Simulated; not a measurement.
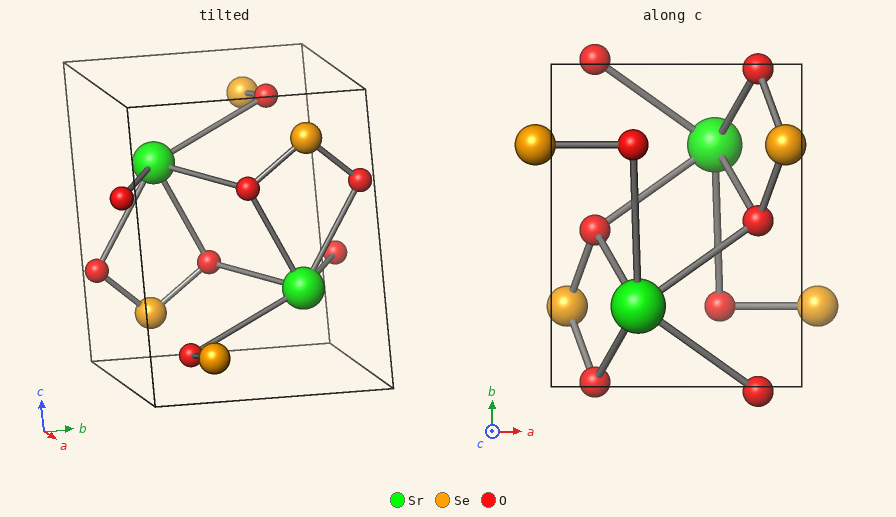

Crystal structure, ball-and-stick style, seen slightly off an axis and along the c axis. One conventional unit cell is framed, with atoms on its boundary repeated. Cell: a = 4.47 Å, b = 5.49 Å, c = 6.59 Å, α = 90.00°, β = 107.42°, γ = 90.00°.

Provenance: a measured structure from the Crystallography Open Database, scaled to 100.7 % of the listed volume; not relaxed. It was run through an electronic-structure code as a DFT input.

Question: Summary of the structure:

Answer: The formula is SrSeO3. It takes space group P2_1/m (No. 11) on a primitive monoclinic lattice. Cell content 2 Sr, 2 Se, 6 O; Z = 2. With all contacts inside bonding distance counted, the coordination numbers are Sr 9, Se 3 and O 4.

The numbers come from DFT, PAW plane waves, PBE, using plane-wave cutoff 420 eV, k-points about 0.25 Å⁻¹ apart, Fermi-Dirac smearing of 0.1 eV, no spin polarisation.

Question: What does the calculation say: metal or gapped?

Answer: An insulator at this level, with a gap of 3.90 eV on the k-mesh.

Question: What charge does Bader's analysis assign to each element?

Answer: Sr +1.66 e; Se +1.96 e; O -1.21 e.

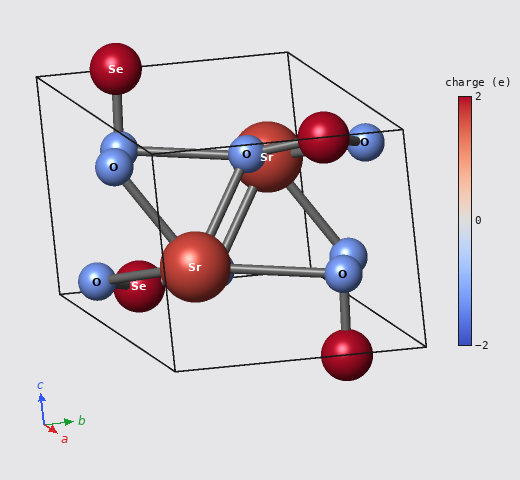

The atoms coloured by those charges. The run's cell of 10 atoms is drawn, so axes and origin can differ from the first picture.

Question: Are forces and stress small enough to call this relaxed?

Answer: No. The largest force is 1.38 eV/Å. The pressure is 5.5 GPa, so the cell would expand.

Cost: the run behind this (10 atoms in its input) needed 75 s of wall time on one thread (processor not recorded). The program was a development build.
